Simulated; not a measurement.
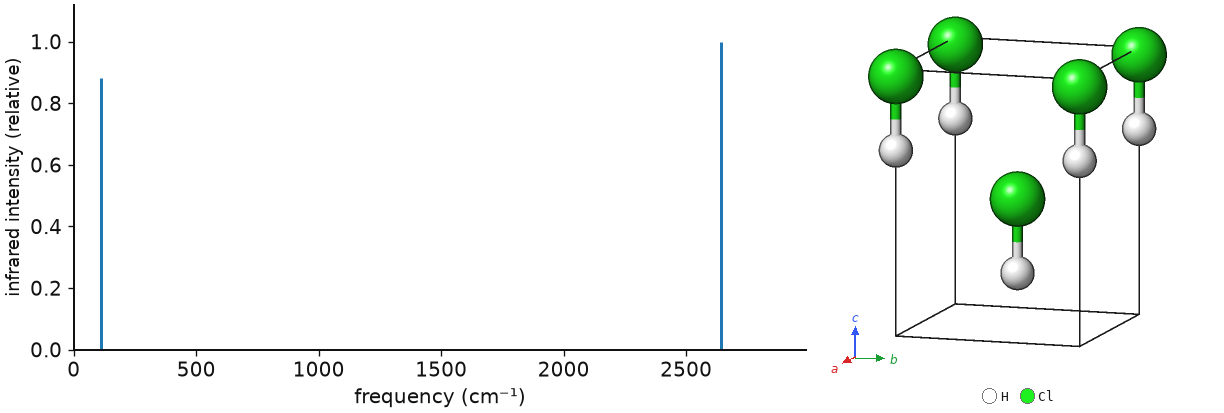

Figure. Infrared spectrum of the zone-centre phonons for HCl, space group I4mm (No. 107). The spectrum is scaled to its strongest line. These are zero-field (TO) frequencies; inactive modes don't show. The conventional cell is drawn beside the plot.

The strongest infrared line is at 2643.7 cm⁻¹, followed by 111.6 (88 % of it).

Method: infrared-active and silent optical phonons at the zone centre of an insulator with atoms at rest in the given cell, intensity summed over the level, zero macroscopic field, imaginary frequencies are negative; PAW. Level: LDA, no spin polarisation.

wave cutoff 420 eV; k mesh 10×10×10; occupations fixed; pressure 4 GPa.

Structure:
```xyz
2
Lattice="-1.6838 1.6838 2.3634 1.6838 -1.6838 2.3634 1.6838 1.6838 -2.3634" Properties=species:S:1:pos:R:3 pbc="T T T"
H     0.0000    0.0000    3.2868
Cl    0.0000    0.0000    4.5974
```

Timing: the LDA phonon run behind this took 40 s on one thread (processor not recorded). The program was a development build.
